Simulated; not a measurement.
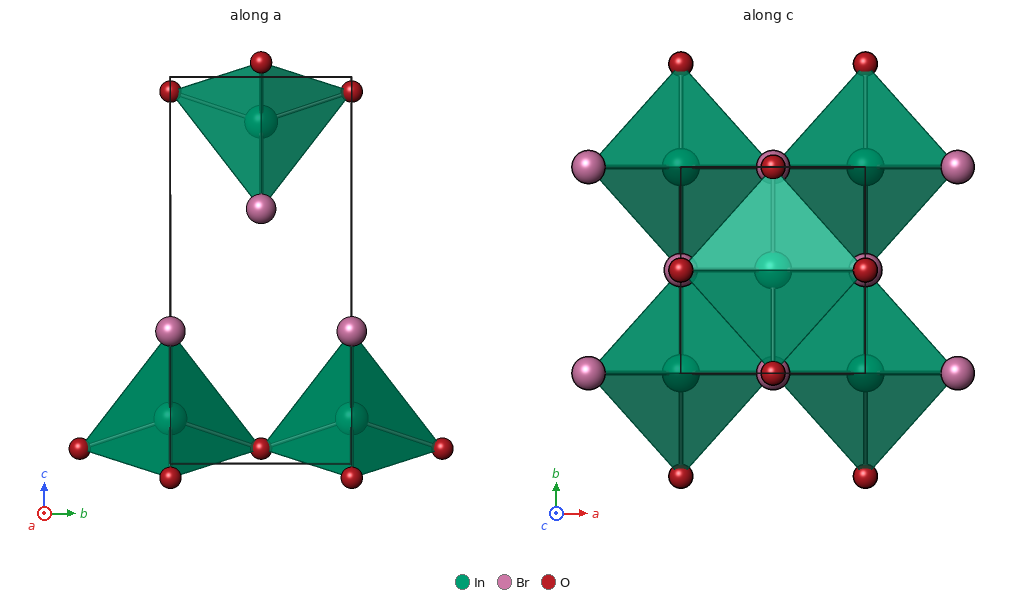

The figure gives a polyhedral picture of the atoms, viewed along the a axis and along the c axis. The frame is the conventional unit cell; atoms at its boundary are shown with their periodic copies. Some neighbours outside the box are added.

InBrO, space group Pmmn (No. 59), a = 3.66 Å, b = 4.09 Å, c = 8.71 Å, α = 90.00°, β = 90.00°, γ = 90.00°.

Computational set-up: DFT PBE+D3(BJ), scalar-relativistic, plane waves, PAW, cutoff 420 eV, an 8×8×4 sampling of the Brillouin zone, Gaussian smearing of 0.02 eV, no spin polarisation.

Metal or not?

A semiconductor at this level, with a gap of 2.07 eV, indirect; the smallest direct gap is 2.19 eV.

What is the computed pressure?

The computed pressure is 0.0 GPa, close to zero.

The structure was taken from a structure listed in the Materials Project. Earlier steps of the study may have refined or changed the cell and positions. It went into a calculation with the program.

The PBE+D3(BJ) single point behind this (6 atoms in its input) needed 2.8 min on one thread of Intel Xeon Platinum 8259CL (Skylake/Cascade Lake). The host was shared with other jobs. The program was a development build.
